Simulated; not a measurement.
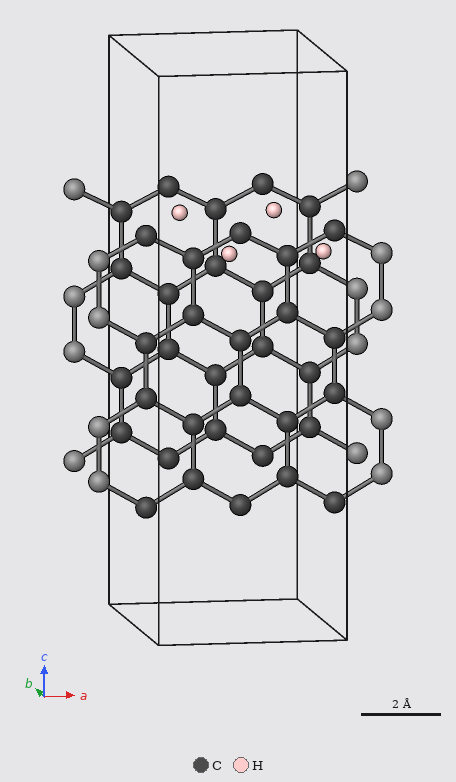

Fig. 1: The starting structure (ball-and-stick view of the 2 × 1 repeat of the cell, with the vacuum cut short, seen slightly off an axis; neighbours outside the cell are drawn fainter). An atom can appear more than once, as a periodic image.

C$_{16}$H: geometry relaxation (part 1 of 3)

- system: C$_{16}$H (slab, 17 atoms in the cell)
- method: DFT r2SCAN, scalar-relativistic, plane waves, PAW, no spin polarisation

The structure derives from a Materials Project entry. The input holds or restrains some coordinates.

Input
```yaml
crystal:
  lattice:
    - [2.4557922028, 0.0, 0.0]
    - [0.0, 7.0404094286, 0.0]
    - [0.0, 0.0, 26.7981875914]
  atoms:
    - { symbol: C, position: [0.0, 0.25, 0.3171856294] }
    - { symbol: C, position: [0.5, 0.75, 0.3436398866] }
    - { symbol: C, position: [0.5, 0.25, 0.3436398866] }
    - { symbol: C, position: [0.0, 0.75, 0.3700941437] }
    - { symbol: C, position: [0.5, 0.25, 0.3965484008] }
    - { symbol: C, position: [0.0, 0.75, 0.4230026579] }
    - { symbol: C, position: [0.0, 0.25, 0.4230026579] }
    - { symbol: C, position: [0.5, 0.75, 0.4494569151] }
    - { symbol: C, position: [0.0, 0.25, 0.4764168343] }
    - { symbol: C, position: [0.5, 0.75, 0.5029263512] }
    - { symbol: C, position: [0.5, 0.25, 0.5023174894] }
    - { symbol: C, position: [0.0, 0.75, 0.528837409] }
    - { symbol: C, position: [0.5, 0.25, 0.5572515472] }
    - { symbol: C, position: [0.0, 0.75, 0.5838232343] }
    - { symbol: C, position: [0.0, 0.25, 0.5804301131] }
    - { symbol: C, position: [0.5, 0.75, 0.6067561535] }
    - { symbol: H, position: [0.75, 0.0, 0.5709328353] }
basis:
  ecutwfc: 500
kpoints:
  mp_grid: { grid: [12, 4, 1] }
hamiltonian:
  xc: r2scan
scf:
  occupations: { method: gaussian, width: 0.1 }
output:
  forces: true
  eigenvalues: true
  write_density: true
  write_potential: true
  elf: true
  volumetric_format: npy
relax:
  adjacent_minimum: "off"
  f_tol: 0.03
  max_steps: 70
  constraints: [{ sites: [0, 1, 2, 3, 4, 5, 6, 7] }]
efield:
  axis: 3
  dipole_correction: true
```

Command:
```bash
dft run input.yaml --threads 2 --pin off --max-ram 5120MiB --backend cpu --events-out ev --progress --plain --runs-dir out
```

Output
```
Engine: dft, x86_64-unknown-linux-gnu
Pseudopotentials: kind: paw
Pseudopotential: C, paw, valence charge 4, recommended cutoff 500 eV (meta_gga), C.paw
Pseudopotential: H, paw, valence charge 1, recommended cutoff 500 eV (meta_gga), H.paw
Functional definition: r2SCAN
  parameter k0 = 0.174
  parameter k1 = 0.065
  parameter a1 = 4.9479
  exchange = r2scan_x(k0 = k0, k1 = k1, a1 = a1)
  correlation = r2scan_c
Crystal: 17 atoms, lattice volume = 463.335 Å³
Basis set: ecut = 500 eV, 11845 PW (Γ), exchange–correlation on 72×216×800 points (64 copies of the dense FFT grid, shifted against one another)
Bands: 50, of which v1, the nominal top of the filled ones, is band 33 counted from 1 (32 counted from 0)
Symmetry: 1 space group operations
Space group: P1 (ITA 1), of the structure as read, at distance tolerance 7.7e-5 Å
k-points: 26 of 48 (time reversal used)
Non-local potential: C, projectors of the file, l = 0: 2, l = 1: 2, l = 2: 1
Non-local potential: H, projectors of the file, l = 0: 2, l = 1: 1
PAW form: soft (Blöchl's): semilocal exchange-correlation on the pseudo side does not see the compensation charge
PAW frozen core: C, regenerated for the run's functional (the file was generated under x = pbe(κ = 0.804, μ = 0.2195149727645171), c = pbe(β = 0.06672455060314922))
PAW one-centre angular grid: C, 302 points (default); XC on 239 of its mesh's 2573 points in the sphere
PAW one-centre angular grid: H, 302 points (default); XC on 160 Gauss nodes
Initial density: superposition of atomic densities (neutral atoms: chi_scale 0, normalization atom), corrected by the library's trained network
Initial wavefunctions: pseudopotential atomic-orbital guess
Functional: x = r2scan, c = r2scan; τ floored in thin density (d = 2e-4 eV/Å³)
SCF iter   1: F=—  HF=-4026.405466 eV  |F-HF|=—  |Δ(HF+E_count)|=         —  Δρ=2.07e-2  dr2=1.29e1  dr2_τ=2.89e0  ethr=1.77e-3  p=0.026 e·Å  D=1.03e-2 V/Å  ΔV_dip=-0.28 eV  dr2_dipole=4.91e0  V_vac-E_F(+/−)=7.28/7.56 eV  ⟨swp⟩=13.8  Hψ=9339  notcnv=0  defer=153
efield: sawtooth ramp at fractional position 0.9120 (placed from the atoms, in the widest stretch of the axis that holds none; the zero of the levels goes with the place), width 0.1000; the density the first Hamiltonian is built on has a dipole p = 0.026 e·Å; the dipole correction subtracts the counter field D = 1.03e-2 V/Å, which shifts the + side's vacuum level by -0.28 eV against the − side's; the planar-averaged density in the ramp window peaks in size at 2.7e-5 e/Å³
preconditioner: auto → LDOS  [metal: Δε(μ)=0.008 eV  Ē_g=14.637 eV  σ=0.100 eV  W_gap=0.05  n_scr=60 (ndim 8)  ℏωp=13.9 eV  f_vac=0.614  D(μ)=8.59/eV (n_scr^D=46)  β→1.0]
SCF iter   2: F=—  HF=-4026.450929 eV  |F-HF|=—  |Δ(HF+E_count)|=   4.55e-2  Δρ=8.55e-3  dr2=1.07e0  dr2_τ=7.71e-2  ethr=1.77e-3  p=0.049 e·Å  D=1.90e-2 V/Å  ΔV_dip=-0.51 eV  dr2_dipole=8.39e-2  V_vac-E_F(+/−)=6.74/7.25 eV  ⟨swp⟩=3.1  Hψ=2455  notcnv=0  defer=247
SCF iter   3: F=—  HF=-4026.421928 eV  |F-HF|=—  |Δ(HF+E_count)|=   2.90e-2  Δρ=5.07e-3  dr2=1.85e-1  dr2_τ=7.61e-3  ethr=1.64e-3  p=0.038 e·Å  D=1.49e-2 V/Å  ΔV_dip=-0.40 eV  dr2_dipole=1.11e-3  V_vac-E_F(+/−)=6.71/7.10 eV  ⟨swp⟩=1.9  Hψ=1170  notcnv=0  defer=247
SCF iter   4: F=—  HF=-4026.416851 eV  |F-HF|=—  |Δ(HF+E_count)|=   5.08e-3  Δρ=3.67e-3  dr2=1.66e-1  dr2_τ=4.40e-3  ethr=2.84e-4  p=0.032 e·Å  D=1.24e-2 V/Å  ΔV_dip=-0.33 eV  dr2_dipole=1.33e-2  V_vac-E_F(+/−)=6.67/7.01 eV  ⟨swp⟩=2.0  Hψ=1616  notcnv=0  defer=247
SCF iter   5: F=—  HF=-4026.405017 eV  |F-HF|=—  |Δ(HF+E_count)|=   1.18e-2  Δρ=1.26e-3  dr2=1.31e-2  dr2_τ=5.00e-4  ethr=2.55e-4  p=0.027 e·Å  D=1.05e-2 V/Å  ΔV_dip=-0.28 eV  dr2_dipole=5.33e-5  V_vac-E_F(+/−)=6.63/6.91 eV  ⟨swp⟩=2.0  Hψ=1373  notcnv=0  defer=247
SCF iter   6: F=—  HF=-4026.404279 eV  |F-HF|=—  |Δ(HF+E_count)|=   7.38e-4  Δρ=8.03e-4  dr2=1.55e-2  dr2_τ=1.38e-4  ethr=2.02e-5  p=0.026 e·Å  D=1.02e-2 V/Å  ΔV_dip=-0.27 eV  dr2_dipole=5.93e-3  V_vac-E_F(+/−)=6.64/6.91 eV  ⟨swp⟩=2.3  Hψ=1902  notcnv=0  defer=243
SCF iter   7: F=—  HF=-4026.404022 eV  |F-HF|=—  |Δ(HF+E_count)|=   2.58e-4  Δρ=3.28e-4  dr2=1.21e-3  dr2_τ=3.94e-5  ethr=2.02e-5  p=0.028 e·Å  D=1.08e-2 V/Å  ΔV_dip=-0.29 eV  dr2_dipole=1.90e-4  V_vac-E_F(+/−)=6.64/6.94 eV  ⟨swp⟩=1.0  Hψ=1057  notcnv=0  defer=243
SCF iter   8: F=—  HF=-4026.404086 eV  |F-HF|=—  |Δ(HF+E_count)|=   6.41e-5  Δρ=1.49e-4  dr2=1.88e-4  dr2_τ=9.10e-6  ethr=1.86e-6  p=0.029 e·Å  D=1.14e-2 V/Å  ΔV_dip=-0.31 eV  dr2_dipole=3.55e-6  V_vac-E_F(+/−)=6.66/6.96 eV  ⟨swp⟩=2.0  Hψ=1677  notcnv=0  defer=243
SCF iter   9: F=—  HF=-4026.404095 eV  |F-HF|=—  |Δ(HF+E_count)|=   9.25e-6  Δρ=7.20e-5  dr2=4.19e-5  dr2_τ=8.45e-7  ethr=2.90e-7  p=0.030 e·Å  D=1.17e-2 V/Å  ΔV_dip=-0.31 eV  dr2_dipole=3.75e-6  V_vac-E_F(+/−)=6.66/6.97 eV  ⟨swp⟩=2.0  Hψ=1713  notcnv=0  defer=243
SCF iter  10: F=-4026.404091 eV  HF=-4026.404103 eV  |F-HF|=1.28e-5  |Δ(HF+E_count)|=   8.18e-6  Δρ=3.91e-5  dr2=1.66e-5  dr2_τ=3.11e-7  ethr=3.46e-8  p=0.030 e·Å  D=1.19e-2 V/Å  ΔV_dip=-0.32 eV  dr2_dipole=1.59e-6  V_vac-E_F(+/−)=6.66/6.98 eV  ⟨swp⟩=31.5  Hψ=15235  notcnv=0
SCF 1 converged in 10 iterations: F = -4026.404091 eV  dr2 = 1.66e-5
  Residual-converged pass: ⟨swp⟩=1.0  Hψ=1405  notcnv=0  max |occ|·‖R‖ = 6.9e-9 eV (tolerance 1.0e-8 eV)  dr2=1.66e-5  dr2_τ=3.11e-7  dr2_onsite=9.73e-8  max |Δocc| = 1.7e-10
  greatest PAW one-centre occupation: 0.717 electrons in one spin orbital (limit 2), on the C atom at site 15 (counted from 0), in its partial waves of l = 0
relax step   1: F+E_penalty+E_count = -4026.40409063 eV  Δ(F+E_penalty+E_count) = +0.000e0 eV  max|allowed force component| = 2.074e0 eV/Å  Δτ_max = 0.0000 Å  (10 SCF iters, dr2 threshold 2.25e-5 eV, accepted)
Initial density: handed on by an earlier stage of this run
Initial wavefunctions: those handed on with the density
SCF iter   1: F=—  HF=-4027.347036 eV  |F-HF|=—  |Δ(HF+E_count)|=         —  Δρ=1.26e-2  dr2=2.18e0  dr2_τ=2.72e-1  ethr=3.10e-3  p=0.030 e·Å  D=1.19e-2 V/Å  ΔV_dip=-0.32 eV  dr2_dipole=5.71e-1  V_vac-E_F(+/−)=6.71/7.02 eV  ⟨swp⟩=3.7  Hψ=3387  notcnv=0  defer=217
efield: sawtooth ramp at fractional position 0.9120 (handed on by an earlier solve), width 0.1000; the density the first Hamiltonian is built on has a dipole p = 0.030 e·Å; the dipole correction subtracts the counter field D = 1.19e-2 V/Å, which shifts the + side's vacuum level by -0.32 eV against the − side's; the planar-averaged density in the ramp window peaks in size at 1.9e-7 e/Å³
preconditioner: auto → LDOS  [metal: Δε(μ)=0.026 eV  Ē_g=14.780 eV  σ=0.100 eV  W_gap=0.14  n_scr=60 (ndim 8)  ℏωp=13.9 eV  f_vac=0.618  D(μ)=8.34/eV (n_scr^D=46)  β→1.0]
SCF iter   2: F=—  HF=-4027.611888 eV  |F-HF|=—  |Δ(HF+E_count)|=   2.65e-1  Δρ=2.49e-2  dr2=1.96e1  dr2_τ=2.49e-1  ethr=3.10e-3  p=0.008 e·Å  D=3.22e-3 V/Å  ΔV_dip=-0.09 eV  dr2_dipole=5.39e0  V_vac-E_F(+/−)=6.73/6.82 eV  ⟨swp⟩=2.8  Hψ=2136  notcnv=0  defer=245  recentre
SCF iter   3: F=—  HF=-4027.325941 eV  |F-HF|=—  |Δ(HF+E_count)|=   2.86e-1  Δρ=7.00e-3  dr2=1.21e0  dr2_τ=7.62e-3  ethr=3.10e-3  p=0.027 e·Å  D=1.04e-2 V/Å  ΔV_dip=-0.28 eV  dr2_dipole=3.55e-1  V_vac-E_F(+/−)=6.73/7.01 eV  ⟨swp⟩=2.1  Hψ=1435  notcnv=0  defer=245
SCF iter   4: F=—  HF=-4027.299458 eV  |F-HF|=—  |Δ(HF+E_count)|=   2.65e-2  Δρ=2.62e-3  dr2=1.69e-1  dr2_τ=1.12e-3  ethr=1.87e-3  p=0.022 e·Å  D=8.68e-3 V/Å  ΔV_dip=-0.23 eV  dr2_dipole=4.78e-2  V_vac-E_F(+/−)=6.75/6.98 eV  ⟨swp⟩=1.5  Hψ=1465  notcnv=0  defer=244
SCF iter   5: F=—  HF=-4027.296326 eV  |F-HF|=—  |Δ(HF+E_count)|=   3.13e-3  Δρ=1.59e-3  dr2=4.82e-2  dr2_τ=9.42e-4  ethr=2.61e-4  p=0.021 e·Å  D=8.04e-3 V/Å  ΔV_dip=-0.22 eV  dr2_dipole=8.99e-3  V_vac-E_F(+/−)=6.75/6.97 eV  ⟨swp⟩=1.2  Hψ=1135  notcnv=0  defer=244
SCF iter   6: F=—  HF=-4027.295063 eV  |F-HF|=—  |Δ(HF+E_count)|=   1.26e-3  Δρ=6.42e-4  dr2=5.61e-3  dr2_τ=8.83e-5  ethr=7.41e-5  p=0.020 e·Å  D=7.72e-3 V/Å  ΔV_dip=-0.21 eV  dr2_dipole=9.79e-4  V_vac-E_F(+/−)=6.75/6.96 eV  ⟨swp⟩=1.7  Hψ=1150  notcnv=0  defer=244
SCF iter   7: F=—  HF=-4027.294730 eV  |F-HF|=—  |Δ(HF+E_count)|=   3.32e-4  Δρ=3.06e-4  dr2=7.53e-4  dr2_τ=2.58e-5  ethr=8.63e-6  p=0.019 e·Å  D=7.45e-3 V/Å  ΔV_dip=-0.20 eV  dr2_dipole=3.19e-5  V_vac-E_F(+/−)=6.75/6.95 eV  ⟨swp⟩=2.0  Hψ=1501  notcnv=0  defer=244
SCF iter   8: F=—  HF=-4027.294780 eV  |F-HF|=—  |Δ(HF+E_count)|=   4.94e-5  Δρ=1.47e-4  dr2=2.14e-4  dr2_τ=4.22e-6  ethr=1.16e-6  p=0.019 e·Å  D=7.31e-3 V/Å  ΔV_dip=-0.20 eV  dr2_dipole=8.11e-6  V_vac-E_F(+/−)=6.75/6.95 eV  ⟨swp⟩=2.6  Hψ=1653  notcnv=0  defer=244
SCF iter   9: F=-4027.294732 eV  HF=-4027.294792 eV  |F-HF|=5.92e-5  |Δ(HF+E_count)|=   1.18e-5  Δρ=9.24e-5  dr2=8.04e-5  dr2_τ=8.30e-7  ethr=1.54e-7  p=0.018 e·Å  D=7.20e-3 V/Å  ΔV_dip=-0.19 eV  dr2_dipole=3.93e-6  V_vac-E_F(+/−)=6.75/6.94 eV  ⟨swp⟩=27.5  Hψ=14534  notcnv=0
SCF 2 converged in 9 iterations: F = -4027.294732 eV  dr2 = 8.04e-5
  greatest PAW one-centre occupation: 0.716 electrons in one spin orbital (limit 2), on the C atom at site 15 (counted from 0), in its partial waves of l = 0
relax step   2: F+E_penalty+E_count = -4027.29473246 eV  Δ(F+E_penalty+E_count) = -8.906e-1 eV  max|allowed force component| = 3.178e0 eV/Å  Δτ_max = 0.1949 Å  (9 SCF iters, dr2 threshold 1.00e-4 eV, accepted)
[... from here on the SCF iterations and repeated set-up lines of each step are left out, up to the last step ...]
SCF 3 converged in 8 iterations: F = -4028.567763 eV  dr2 = 3.68e-5
relax step   3: F+E_penalty+E_count = -4028.56776298 eV  Δ(F+E_penalty+E_count) = -1.273e0 eV  max|allowed force component| = 4.458e0 eV/Å  Δτ_max = 0.1945 Å  (8 SCF iters, dr2 threshold 1.00e-4 eV, accepted)
SCF 4 converged in 11 iterations: F = -4029.801656 eV  dr2 = 1.23e-5
relax step   4: F+E_penalty+E_count = -4029.80165610 eV  Δ(F+E_penalty+E_count) = -1.234e0 eV  max|allowed force component| = 3.463e0 eV/Å  Δτ_max = 0.1950 Å  (11 SCF iters, dr2 threshold 1.00e-4 eV, accepted)
SCF 5 converged in 9 iterations: F = -4030.531017 eV  dr2 = 3.46e-5
relax step   5: F+E_penalty+E_count = -4030.53101657 eV  Δ(F+E_penalty+E_count) = -7.294e-1 eV  max|allowed force component| = 1.698e0 eV/Å  Δτ_max = 0.1948 Å  (9 SCF iters, dr2 threshold 1.00e-4 eV, accepted)
SCF 6 converged in 10 iterations: F = -4031.061555 eV  dr2 = 8.24e-5
relax step   6: F+E_penalty+E_count = -4031.06155491 eV  Δ(F+E_penalty+E_count) = -5.305e-1 eV  max|allowed force component| = 1.176e0 eV/Å  Δτ_max = 0.1959 Å  (10 SCF iters, dr2 threshold 1.00e-4 eV, accepted)
SCF 7 converged in 10 iterations: F = -4031.332643 eV  dr2 = 2.59e-5
relax step   7: F+E_penalty+E_count = -4031.33264297 eV  Δ(F+E_penalty+E_count) = -2.711e-1 eV  max|allowed force component| = 1.337e0 eV/Å  Δτ_max = 0.2000 Å  (10 SCF iters, dr2 threshold 1.00e-4 eV, accepted)
SCF 8 converged in 6 iterations: F = -4031.590768 eV  dr2 = 1.67e-5
relax step   8: F+E_penalty+E_count = -4031.59076849 eV  Δ(F+E_penalty+E_count) = -2.581e-1 eV  max|allowed force component| = 8.592e-1 eV/Å  Δτ_max = 0.1949 Å  (6 SCF iters, dr2 threshold 1.00e-4 eV, accepted)
SCF 9 converged in 6 iterations: F = -4031.755006 eV  dr2 = 7.34e-5
relax step   9: F+E_penalty+E_count = -4031.75500625 eV  Δ(F+E_penalty+E_count) = -1.642e-1 eV  max|allowed force component| = 7.647e-1 eV/Å  Δτ_max = 0.1950 Å  (6 SCF iters, dr2 threshold 1.00e-4 eV, accepted)
SCF 10 converged in 5 iterations: F = -4031.849550 eV  dr2 = 7.99e-5
relax step  10: F+E_penalty+E_count = -4031.84954972 eV  Δ(F+E_penalty+E_count) = -9.454e-2 eV  max|allowed force component| = 5.857e-1 eV/Å  Δτ_max = 0.1948 Å  (5 SCF iters, dr2 threshold 1.00e-4 eV, accepted)
SCF 11 converged in 6 iterations: F = -4031.899283 eV  dr2 = 8.64e-5
relax step  11: F+E_penalty+E_count = -4031.89928293 eV  Δ(F+E_penalty+E_count) = -4.973e-2 eV  max|allowed force component| = 3.043e-1 eV/Å  Δτ_max = 0.2000 Å  (6 SCF iters, dr2 threshold 1.00e-4 eV, accepted)
SCF 12 converged in 7 iterations: F = -4031.923259 eV  dr2 = 8.62e-6
relax step  12: F+E_penalty+E_count = -4031.92325946 eV  Δ(F+E_penalty+E_count) = -2.398e-2 eV  max|allowed force component| = 7.798e-2 eV/Å  Δτ_max = 0.1947 Å  (7 SCF iters, dr2 threshold 2.50e-5 eV, accepted)
SCF 13 converged in 12 iterations: F = -4031.935012 eV  dr2 = 2.65e-8
relax step  13: F+E_penalty+E_count = -4031.93501191 eV  Δ(F+E_penalty+E_count) = -1.175e-2 eV  max|allowed force component| = 3.722e-2 eV/Å  Δτ_max = 0.2000 Å  (12 SCF iters, accepted)
SCF 14 converged in 10 iterations: F = -4031.940572 eV  dr2 = 3.21e-8
relax step  14: F+E_penalty+E_count = -4031.94057203 eV  Δ(F+E_penalty+E_count) = -5.560e-3 eV  max|allowed force component| = 1.269e-1 eV/Å  Δτ_max = 0.1921 Å  (10 SCF iters, accepted)
SCF 15 converged in 8 iterations: F = -4031.942887 eV  dr2 = 1.82e-6
relax step  15: F+E_penalty+E_count = -4031.94288740 eV  Δ(F+E_penalty+E_count) = -2.315e-3 eV  max|allowed force component| = 1.185e-1 eV/Å  Δτ_max = 0.1321 Å  (8 SCF iters, dr2 threshold 3.67e-6 eV, accepted)
SCF 16 converged in 8 iterations: F = -4031.944197 eV  dr2 = 2.56e-6
relax step  16: F+E_penalty+E_count = -4031.94419679 eV  Δ(F+E_penalty+E_count) = -1.309e-3 eV  max|allowed force component| = 1.057e-1 eV/Å  Δτ_max = 0.1124 Å  (8 SCF iters, dr2 threshold 1.22e-5 eV, accepted)
SCF 17 converged in 5 iterations: F = -4031.944589 eV  dr2 = 1.77e-6
relax step  17: F+E_penalty+E_count = -4031.94458948 eV  Δ(F+E_penalty+E_count) = -3.927e-4 eV  max|allowed force component| = 3.661e-2 eV/Å  Δτ_max = 0.0176 Å  (5 SCF iters, dr2 threshold 8.88e-6 eV, accepted)
SCF iter   1: F=—  HF=-4031.943821 eV  |F-HF|=—  |Δ(HF+E_count)|=         —  Δρ=8.64e-4  dr2=2.25e-3  dr2_τ=2.11e-3  ethr=4.55e-5  p=0.161 e·Å  D=6.31e-2 V/Å  ΔV_dip=-1.69 eV  dr2_dipole=3.32e-8  V_vac-E_F(+/−)=5.23/6.92 eV  ⟨swp⟩=2.0  Hψ=2658  notcnv=0  defer=239
efield: sawtooth ramp at fractional position 0.9120 (handed on by an earlier solve), width 0.1000; the density the first Hamiltonian is built on has a dipole p = 0.161 e·Å; the dipole correction subtracts the counter field D = 6.31e-2 V/Å, which shifts the + side's vacuum level by -1.69 eV against the − side's; the planar-averaged density in the ramp window peaks in size at 3.9e-7 e/Å³
preconditioner: auto → LDOS  [metal: Δε(μ)=0.024 eV  Ē_g=14.854 eV  σ=0.100 eV  W_gap=0.13  n_scr=60 (ndim 8)  ℏωp=13.9 eV  f_vac=0.614  D(μ)=10.26/eV (n_scr^D=60)  β→1.0]
SCF iter   2: F=—  HF=-4031.944785 eV  |F-HF|=—  |Δ(HF+E_count)|=   9.64e-4  Δρ=3.07e-4  dr2=4.93e-4  dr2_τ=2.50e-5  ethr=3.46e-6  p=0.162 e·Å  D=6.31e-2 V/Å  ΔV_dip=-1.69 eV  dr2_dipole=2.12e-6  V_vac-E_F(+/−)=5.23/6.92 eV  ⟨swp⟩=2.0  Hψ=2237  notcnv=0  defer=220
SCF iter   3: F=—  HF=-4031.944681 eV  |F-HF|=—  |Δ(HF+E_count)|=   1.04e-4  Δρ=5.86e-5  dr2=2.06e-5  dr2_τ=5.06e-7  ethr=7.58e-7  p=0.162 e·Å  D=6.31e-2 V/Å  ΔV_dip=-1.69 eV  dr2_dipole=9.07e-7  V_vac-E_F(+/−)=5.23/6.92 eV  ⟨swp⟩=2.0  Hψ=1609  notcnv=0  defer=220
SCF iter   4: F=—  HF=-4031.944651 eV  |F-HF|=—  |Δ(HF+E_count)|=   3.02e-5  Δρ=2.36e-5  dr2=4.45e-6  dr2_τ=1.14e-7  ethr=3.17e-8  p=0.162 e·Å  D=6.31e-2 V/Å  ΔV_dip=-1.69 eV  dr2_dipole=1.03e-8  V_vac-E_F(+/−)=5.23/6.92 eV  ⟨swp⟩=2.1  Hψ=1618  notcnv=0  defer=220
SCF iter   5: F=—  HF=-4031.944651 eV  |F-HF|=—  |Δ(HF+E_count)|=   2.98e-7  Δρ=1.34e-5  dr2=1.46e-6  dr2_τ=2.20e-8  ethr=6.84e-9  p=0.162 e·Å  D=6.31e-2 V/Å  ΔV_dip=-1.69 eV  dr2_dipole=5.57e-8  V_vac-E_F(+/−)=5.23/6.92 eV  ⟨swp⟩=2.3  Hψ=1611  notcnv=0  defer=220
SCF iter   6: F=—  HF=-4031.944651 eV  |F-HF|=—  |Δ(HF+E_count)|=   1.80e-7  Δρ=8.52e-6  dr2=6.85e-7  dr2_τ=3.96e-9  ethr=2.24e-9  p=0.162 e·Å  D=6.31e-2 V/Å  ΔV_dip=-1.69 eV  dr2_dipole=8.48e-8  V_vac-E_F(+/−)=5.23/6.92 eV  ⟨swp⟩=2.3  Hψ=1469  notcnv=0  defer=220
SCF iter   7: F=—  HF=-4031.944651 eV  |F-HF|=—  |Δ(HF+E_count)|=   6.69e-8  Δρ=4.32e-6  dr2=1.99e-7  dr2_τ=1.78e-9  ethr=1.05e-9  p=0.162 e·Å  D=6.31e-2 V/Å  ΔV_dip=-1.69 eV  dr2_dipole=3.46e-8  V_vac-E_F(+/−)=5.23/6.92 eV  ⟨swp⟩=2.2  Hψ=1470  notcnv=0  defer=219
SCF iter   8: F=-4031.944651 eV  HF=-4031.944651 eV  |F-HF|=2.91e-9  |Δ(HF+E_count)|=   2.92e-8  Δρ=1.48e-6  dr2=2.04e-8  dr2_τ=3.63e-10  ethr=1.54e-10  p=0.162 e·Å  D=6.31e-2 V/Å  ΔV_dip=-1.69 eV  dr2_dipole=3.11e-9  V_vac-E_F(+/−)=5.23/6.92 eV  ⟨swp⟩=18.2  Hψ=10098  notcnv=0
SCF 18 converged in 8 iterations: F = -4031.944651 eV  dr2 = 2.04e-8
relax step  18: F+E_penalty+E_count = -4031.94465117 eV  Δ(F+E_penalty+E_count) = -6.169e-5 eV  max|allowed force component| = 8.446e-3 eV/Å  Δτ_max = 0.0117 Å  (8 SCF iters, accepted)
iter 1 solved again at ethr=3.15e-11 eV; its pass at ethr=3.10e-3 eV (dr2=2.04e-8 eV) is discarded
SCF iter   1: F=—  HF=-4031.944651 eV  |F-HF|=—  |Δ(HF+E_count)|=         —  Δρ=1.48e-6  dr2=2.04e-8  dr2_τ=3.62e-10  ethr=3.15e-11  p=0.162 e·Å  D=6.31e-2 V/Å  ΔV_dip=-1.69 eV  dr2_dipole=3.11e-9  V_vac-E_F(+/−)=5.23/6.92 eV  ⟨swp⟩=1.0  Hψ=3429  notcnv=0
efield: sawtooth ramp at fractional position 0.9120 (kept from the solve that this one continues, or follows in the run), width 0.1000; the density the first Hamiltonian is built on has a dipole p = 0.162 e·Å; the dipole correction subtracts the counter field D = 6.31e-2 V/Å, which shifts the + side's vacuum level by -1.69 eV against the − side's; the planar-averaged density in the ramp window peaks in size at 3.8e-7 e/Å³
preconditioner: auto → LDOS  [metal: Δε(μ)=0.024 eV  Ē_g=14.852 eV  σ=0.100 eV  W_gap=0.13  n_scr=60 (ndim 8)  ℏωp=13.9 eV  f_vac=0.614  D(μ)=10.24/eV (n_scr^D=60)  β→1.0]
SCF iter   2: F=-4031.944651 eV  HF=-4031.944651 eV  |F-HF|=4.45e-9  |Δ(HF+E_count)|=   9.61e-9  Δρ=9.55e-7  dr2=1.03e-8  dr2_τ=1.29e-10  ethr=3.14e-11  p=0.162 e·Å  D=6.31e-2 V/Å  ΔV_dip=-1.69 eV  dr2_dipole=1.94e-9  V_vac-E_F(+/−)=5.23/6.92 eV  ⟨swp⟩=10.7  Hψ=8611  notcnv=0
SCF 19 converged in 2 iterations: F = -4031.944651 eV  dr2 = 1.03e-8
```

The r2SCAN relaxation behind this (17 atoms in its input) took 23 min (wall time) on 2 threads of Intel Xeon Platinum 8259CL (Skylake/Cascade Lake), with a peak memory of 1.9 GiB. The host was shared, so the time is rough. The program was a development build.
